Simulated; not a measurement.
**Band-structure calculation of SrPb3**

- system: SrPb3 (P4/mmm, 4 atoms in the cell)
- method: DFT, LDA, all-electron LAPW, scalar-relativistic, no spin polarisation

The structure derives from an entry of the Crystallography Open Database. It belongs to a series of runs on one base structure; here: volume scaled by 0.99. Figures and captions count atoms from 1; the log counts them from 0 in places.

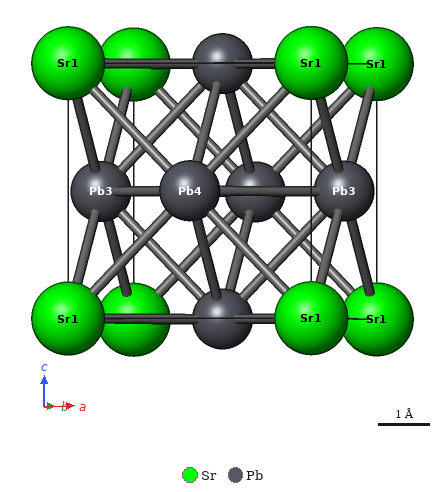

Figure 1. The structure as given in the input (ball-and-stick view of the cell of the calculation, seen at an oblique angle; atoms are numbered from 1 in the order of the input). An atom can appear more than once, as a periodic image. Near neighbours in the periodic cell (some may lie outside the picture): Sr has 12 Pb at 3.49 to 3.52 Å; Pb has 8 Pb at 3.49 to 3.52 Å and 4 Sr at 3.49 to 3.52 Å.

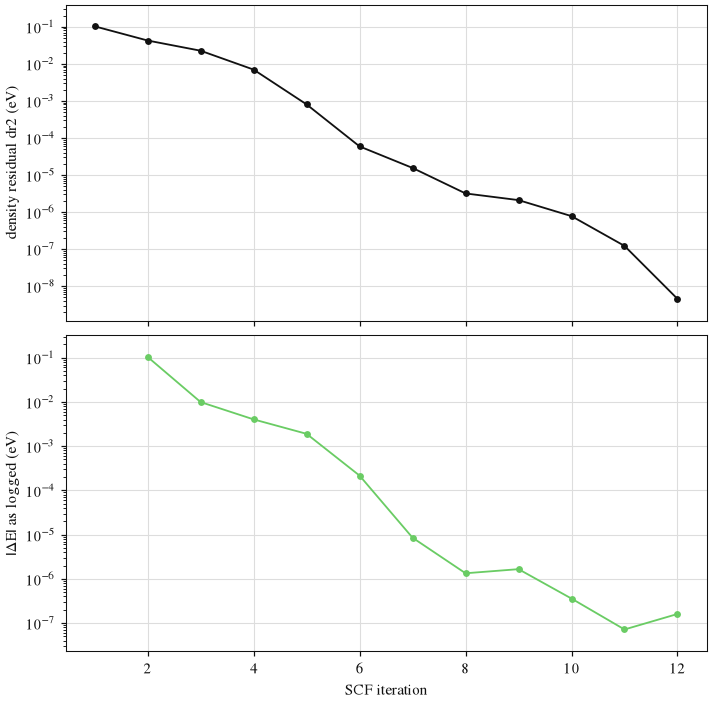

Figure 2. Convergence of the self-consistent field: density residual dr2 and size of the energy change against the SCF iteration. The residual falls at every step.

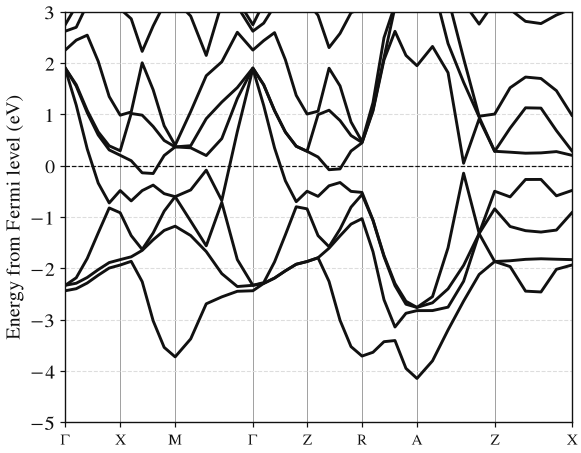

Figure 3. Band structure along Γ–X–M–Γ–Z–R–A–Z–X, with energies from the Fermi level. Bands cross the Fermi level: a metal at this level of theory.

The input and output of the run follow.

Input
```yaml
crystal:
  lattice:
    - [4.9384279699, 0.0, 0.0]
    - [0.0, 4.9384279699, 0.0]
    - [0.0, 0.0, 5.0081938544]
  atoms:
    - { symbol: Sr, position: [0.0, 0.0, 0.0] }
    - { symbol: Pb, position: [0.5, 0.5, 0.0] }
    - { symbol: Pb, position: [0.0, 0.5, 0.5] }
    - { symbol: Pb, position: [0.5, 0.0, 0.5] }
kpoints:
  mp_grid: { grid: [7, 7, 7] }
  band_path:
    path:
      - [0.0, 0.0, 0.0]
      - [0.0, 0.5, 0.0]
      - [0.5, 0.5, 0.0]
      - [0.0, 0.0, 0.0]
      - [0.0, 0.0, 0.5]
      - [0.0, 0.5, 0.5]
      - [0.5, 0.5, 0.5]
      - [0.0, 0.0, 0.5]
      - [0.0, 0.5, 0.0]
    npoints: 5
scf:
  occupations: { method: fermi_dirac, width: 0.03 }
hamiltonian:
  xc: lda
  pseudopotentials: { kind: all_electron, lapw: { basis_error: 0.001 } }
output:
  forces: true
  stress: true
  eigenvalues: true
```

Launch command:
```bash
dft run input.yaml --threads 1 --pin off --max-ram 4096MiB --backend cpu --events-out ev --progress --plain --runs-dir out
```

Output
```
LAPW: plane waves up to 6.385 Å⁻¹, error target 1.0e-3 eV per atom; small_component_spin mean_spin; Sr in spheres of 1.746 Å, 20 of its electrons in bands, Dirac shells []; Pb in spheres of 1.746 Å, 36 of its electrons in bands, Dirac shells [] (how accurate: hamiltonian.pseudopotentials.lapw.basis_error, Limitations)
Engine: dft, aarch64-unknown-linux-gnu
Pseudopotentials: kind: all_electron
Pseudopotential: Sr, LAPW, valence charge 20, lapw/all_electron/scalar/gaussian/Sr, Koelling and Harmon's equation, gaussian nucleus
Pseudopotential: Pb, LAPW, valence charge 36, lapw/all_electron/scalar/gaussian/Pb, Koelling and Harmon's equation, gaussian nucleus
Functional definition: SPW92
  exchange = slater_x
  correlation = pw_c
Crystal: 4 atoms, lattice volume = 122.140 Å³
Basis set: ecut = 155.32020057866964 eV, 515 PW (Γ), exchange–correlation at level 2
Bands: 77, of which v1, the nominal top of the filled ones, is band 64 counted from 1 (63 counted from 0)
Symmetry: 16 space group operations
Space group: P4/mmm (ITA 123), of the structure as read, at distance tolerance 5.0e-5 Å
k-points: 40 of 343
Non-local potential: Sr, projectors of the file, none
Non-local potential: Pb, projectors of the file, none
Initial density: superposition of atomic densities (chi_scale 0.1, normalization cell, long waves kept (reshape's long-wave potential 0.00 eV rms))
Initial wavefunctions: plane waves of lowest kinetic energy (no species holds an atomic orbital)
Functional: x = slater, c = lda
iter 1 solved again at ethr=8.02e-5 eV; its pass at ethr=1.00e-1 eV (dr2=1.03e-1 eV) is discarded
SCF iter   1: F=—  HF=-1789709.381654 eV  |F-HF|=—  |Δ(HF+E_count)|=         —  Δρ=5.61e-3  dr2=1.03e-1  ethr=8.02e-5  ⟨swp⟩=3.1  Hψ=19071  notcnv=0
preconditioner: auto → Kerker (q_TF=auto, 2.750 Å⁻¹)  [metal: Δε(μ)=0.017 eV  Ē_g=17.685 eV  σ=0.030 eV  W_gap=0.14  n_scr=32 (ndim 8)  ℏωp=23.8 eV  f_vac=0.002  D(μ)=2.27/eV (n_scr^D=18)]
SCF iter   2: F=—  HF=-1789709.277227 eV  |F-HF|=—  |Δ(HF+E_count)|=   1.04e-1  Δρ=3.81e-3  dr2=4.26e-2  ethr=8.02e-5  ⟨swp⟩=2.1  Hψ=9759  notcnv=0
SCF iter   3: F=—  HF=-1789709.267305 eV  |F-HF|=—  |Δ(HF+E_count)|=   9.92e-3  Δρ=2.74e-3  dr2=2.26e-2  ethr=3.33e-5  ⟨swp⟩=2.0  Hψ=9269  notcnv=0
SCF iter   4: F=—  HF=-1789709.263271 eV  |F-HF|=—  |Δ(HF+E_count)|=   4.03e-3  Δρ=1.48e-3  dr2=6.99e-3  ethr=1.76e-5  ⟨swp⟩=2.0  Hψ=9120  notcnv=0
SCF iter   5: F=—  HF=-1789709.261375 eV  |F-HF|=—  |Δ(HF+E_count)|=   1.90e-3  Δρ=5.02e-4  dr2=8.04e-4  ethr=5.46e-6  ⟨swp⟩=2.0  Hψ=9219  notcnv=0
iter 6 solved again at ethr=4.61e-8 eV; its pass at ethr=6.28e-7 eV (dr2=5.91e-5 eV) is discarded
SCF iter   6: F=—  HF=-1789709.261159 eV  |F-HF|=—  |Δ(HF+E_count)|=   2.16e-4  Δρ=1.84e-4  dr2=5.91e-5  ethr=4.61e-8  ⟨swp⟩=2.0  Hψ=15548  notcnv=0
SCF iter   7: F=—  HF=-1789709.261167 eV  |F-HF|=—  |Δ(HF+E_count)|=   8.53e-6  Δρ=7.81e-5  dr2=1.55e-5  ethr=4.61e-8  ⟨swp⟩=2.1  Hψ=9257  notcnv=0
SCF iter   8: F=—  HF=-1789709.261169 eV  |F-HF|=—  |Δ(HF+E_count)|=   1.34e-6  Δρ=2.52e-5  dr2=3.18e-6  ethr=1.21e-8  ⟨swp⟩=2.0  Hψ=9254  notcnv=0
SCF iter   9: F=—  HF=-1789709.261167 eV  |F-HF|=—  |Δ(HF+E_count)|=   1.66e-6  Δρ=2.07e-5  dr2=2.10e-6  ethr=2.48e-9  ⟨swp⟩=2.0  Hψ=9254  notcnv=0
SCF iter  10: F=—  HF=-1789709.261167 eV  |F-HF|=—  |Δ(HF+E_count)|=   3.59e-7  Δρ=1.27e-5  dr2=7.76e-7  ethr=1.64e-9  ⟨swp⟩=2.0  Hψ=9254  notcnv=0
SCF iter  11: F=—  HF=-1789709.261167 eV  |F-HF|=—  |Δ(HF+E_count)|=   7.19e-8  Δρ=5.20e-6  dr2=1.22e-7  ethr=6.06e-10  ⟨swp⟩=2.0  Hψ=9254  notcnv=0
SCF iter  12: F=-1789709.261166 eV  HF=-1789709.261166 eV  |F-HF|=0.00e0  |Δ(HF+E_count)|=   1.61e-7  Δρ=2.04e-6  dr2=4.54e-9  ethr=9.50e-11  ⟨swp⟩=2.0  Hψ=9255  notcnv=0
SCF 1 converged in 12 iterations: F = -1789709.261166 eV  dr2 = 4.54e-9
NSCF: frozen V_eff on 41 k-points
SCF converged after 12 iterations
Free energy (F): -1789709.261166 eV
Harris-Foulkes:  -1789709.261166 eV  (|F-HF|=0.00e0)
Internal energy: -1789709.253208 eV  (E = F + TS)
E sigma→0 (E₀):  -1789709.257187 eV
Entropy (-TS):   -0.007959 eV (-1.990 meV/atom)
Fermi energy:    14.196620 eV
--- Per-component energies (eV) ---
  E_band       = -7861.456330
  E_kinetic    = 2052248.901673
  E_xc         = -33585.753917
  E_electrostatic = -3808372.400964  (all electrons and nuclei)
  E_smearing   = -0.007959  (= −TS)
  E_closure    = 0.000000  (closes the sum)
  E_atoms      = -1789692.966932  (free atoms, spherical and without spin; not in F)
  Σ components = -1789709.261166   (vs F -1789709.261166, Δ=0.00e0)
  Basis errors (estimates in eV, not in F): energy 1.8e-4 per atom: plane waves 1.6e-4 (8.0e-5 summed), levels above the bands 4.8e-123, relativity 6.8e-9, radial functions 2.4e-5, core shells 5.7e-7; eigenvalues (radial functions only) 2.2e-6; not estimated: angular momenta, meshes, grids; target (lapw.basis_error) 1.0e-3; muffin-tin radii Sr 1.746 Å, Pb 1.746 Å
--- Forces (eV/Å), atoms counted from 1 ---
  atom   1  Sr    -0.00000000     0.00000000     0.00000000
  atom   2  Pb    -0.00000000     0.00000000     0.00000000
  atom   3  Pb     0.00000000     0.00000000     0.00000000
  atom   4  Pb    -0.00000000     0.00000000     0.00000000
  max |Σ_I F_I| component: 1.04e-30 eV/Å
--- Stress (GPa, compression-positive) ---
       -1.984063       0.000000       0.000000
        0.000000      -1.984063       0.000000
        0.000000       0.000000      -2.341493
  P = ⅓ Tr σ = -2.1032 GPa (-21.032 kbar)
--- Band table (eV; the first three rows and the last of 40) ---
  k-point 0: bands = ["-125.4013", "-125.4012", "-125.3990", "-114.5486", "-114.5486", "-114.5473", "-114.5456", "-114.5456", "-114.5456", "-114.5456", "-114.5440", "-114.5440", "-114.5383", "-114.5383", "-114.5363", "-114.5363", "-114.5360", "-114.5340", "-114.5262", "-114.5262", "-114.5262", "-114.5262", "-114.5229", "-114.5229", "-108.4283", "-108.4276", "-108.4273", "-108.4273", "-108.4267", "-67.1084", "-67.1084", "-67.1075", "-67.0841", "-67.0841", "-67.0836", "-67.0835", "-67.0809", "-67.0809", "-21.2636", "-3.3649", "-3.3593", "-3.3593", "-2.7934", "-2.7821", "-2.7821", "-2.7648", "-2.6516", "-2.6440", "-2.5692", "-2.5666", "-2.5666", "-2.5070", "-2.4996", "-2.4018", "-2.3788", "-2.3788", "-2.3696", "3.1834", "7.2386", "7.3495", "11.7622", "11.8681", "11.8681", "16.0871", "16.1010", "16.1010", "16.4511", "16.8195", "16.9454", "17.3061", "17.3061", "17.3635", "18.6840", "18.7219", "18.7219", "22.2567", "23.7992"]
  k-point 1: bands = ["-125.4013", "-125.4012", "-125.3990", "-114.5486", "-114.5486", "-114.5473", "-114.5456", "-114.5456", "-114.5456", "-114.5456", "-114.5440", "-114.5440", "-114.5383", "-114.5383", "-114.5363", "-114.5363", "-114.5360", "-114.5340", "-114.5262", "-114.5262", "-114.5262", "-114.5262", "-114.5229", "-114.5229", "-108.4283", "-108.4276", "-108.4273", "-108.4273", "-108.4267", "-67.1084", "-67.1084", "-67.1074", "-67.0841", "-67.0841", "-67.0836", "-67.0835", "-67.0809", "-67.0809", "-21.2635", "-3.3861", "-3.3725", "-3.3725", "-2.7905", "-2.7604", "-2.7604", "-2.7463", "-2.6465", "-2.6327", "-2.5721", "-2.5548", "-2.5548", "-2.5145", "-2.4994", "-2.4113", "-2.3989", "-2.3989", "-2.3696", "3.3098", "6.8905", "7.3826", "11.9433", "11.9433", "12.0711", "14.9992", "15.5558", "15.5558", "16.7813", "17.0307", "17.3804", "18.0745", "18.0745", "18.0829", "18.1616", "18.4420", "18.4420", "22.9105", "22.9318"]
  k-point 2: bands = ["-125.4013", "-125.4012", "-125.3990", "-114.5486", "-114.5486", "-114.5473", "-114.5456", "-114.5456", "-114.5456", "-114.5456", "-114.5440", "-114.5440", "-114.5383", "-114.5383", "-114.5363", "-114.5363", "-114.5360", "-114.5340", "-114.5262", "-114.5262", "-114.5262", "-114.5262", "-114.5229", "-114.5229", "-108.4283", "-108.4276", "-108.4273", "-108.4273", "-108.4267", "-67.1084", "-67.1084", "-67.1074", "-67.0841", "-67.0841", "-67.0836", "-67.0835", "-67.0809", "-67.0809", "-21.2631", "-3.4306", "-3.4001", "-3.4001", "-2.7837", "-2.7028", "-2.7028", "-2.7012", "-2.6350", "-2.6027", "-2.5788", "-2.5374", "-2.5292", "-2.5292", "-2.4992", "-2.4542", "-2.4542", "-2.4372", "-2.3696", "3.6717", "6.1192", "7.4613", "12.1298", "12.1298", "12.7734", "13.9822", "14.9055", "14.9055", "16.3614", "17.4199", "17.6630", "17.8534", "17.8534", "18.0602", "19.4229", "19.4229", "19.8547", "22.1939", "22.2498"]
  k-point 39: bands = ["-125.4013", "-125.4013", "-125.3990", "-114.5486", "-114.5486", "-114.5473", "-114.5456", "-114.5456", "-114.5456", "-114.5456", "-114.5440", "-114.5440", "-114.5383", "-114.5383", "-114.5363", "-114.5363", "-114.5360", "-114.5340", "-114.5262", "-114.5262", "-114.5262", "-114.5262", "-114.5229", "-114.5229", "-108.4283", "-108.4276", "-108.4273", "-108.4273", "-108.4267", "-67.1097", "-67.1075", "-67.1069", "-67.0850", "-67.0838", "-67.0838", "-67.0832", "-67.0807", "-67.0807", "-21.2615", "-3.4085", "-3.3940", "-3.3932", "-2.7011", "-2.6906", "-2.6848", "-2.6702", "-2.6655", "-2.6631", "-2.6489", "-2.5400", "-2.5362", "-2.5347", "-2.5286", "-2.5278", "-2.4148", "-2.4123", "-2.4005", "5.6632", "5.9259", "5.9356", "10.3114", "11.4231", "11.5110", "11.5430", "16.4459", "17.8601", "17.9311", "18.4470", "18.4826", "18.7219", "19.2698", "19.2815", "19.4614", "20.2003", "20.2497", "22.9541", "23.0735"]
```

Key numbers

```tsv
quantity	value
outcome	converged
space group (tolerance 0.01 Å)	P4/mmm (123)
electrons in bands	128
free energy	−1789709.2612 eV
Fermi energy	14.197 eV
pressure	−2.10 GPa
electronic character	metal
largest force (length of the vector)	under 0.001 eV/Å
hardware	1 thread of Arm Neoverse V1, 112 GiB of memory available, shared host
wall time	1.9 min
peak memory	0.6 GiB
```

Spin–orbit coupling is left out, which matters for Pb.
